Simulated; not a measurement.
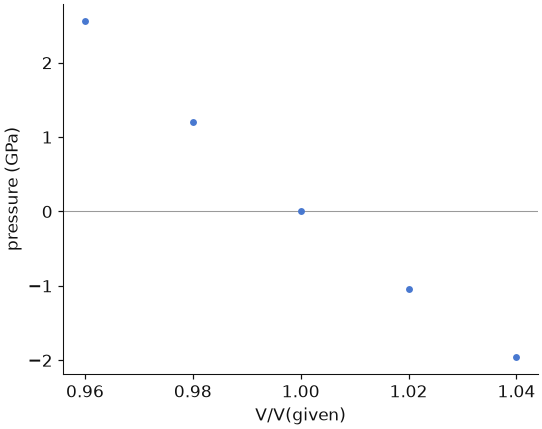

Plotted: pressure against V/V(given).

Method: periodic Kohn-Sham DFT of a crystal at fixed atoms, scaled to the stated factor times the given cell; pressure positive in compression, energy less spherical unpolarised free atoms. Level: PBE.

**For which of these solids was it computed?**
A. Na, P6_3/mmc (No. 194), 37.8 Å³/atom
B. F, P6_3/mmc (No. 194), 10.7 Å³/atom
C. N, Fm-3m (No. 225), 7.6 Å³/atom

B, F: pressure from −1.956 GPa to 2.564 GPa. The others give: N, pressure from −7.8 GPa to 9.9 GPa; Na, pressure from −0.459 GPa to 0.266 GPa.

For F, limits of the calculation: no gap: field gradients move with the k mesh; the atomic fractions, and in a volume scan the shape, are frozen while scaling, which makes layered, chain and framework solids too stiff.

For Na, limits of the calculation: no gap: field gradients move with the k mesh; the atomic fractions, and in a volume scan the shape, are frozen while scaling, which makes layered, chain and framework solids too stiff.

Time and hardware: 15 timed runs behind this needed 1.8 to 18 s of wall time each (median 3.8 s), on one thread (processor not recorded). Launch command of the longest: `dft run input.yaml --threads 1 --pin off --max-ram 2048MiB --backend cpu --events-out ev --progress --plain --runs-dir out`. The program was a development build.
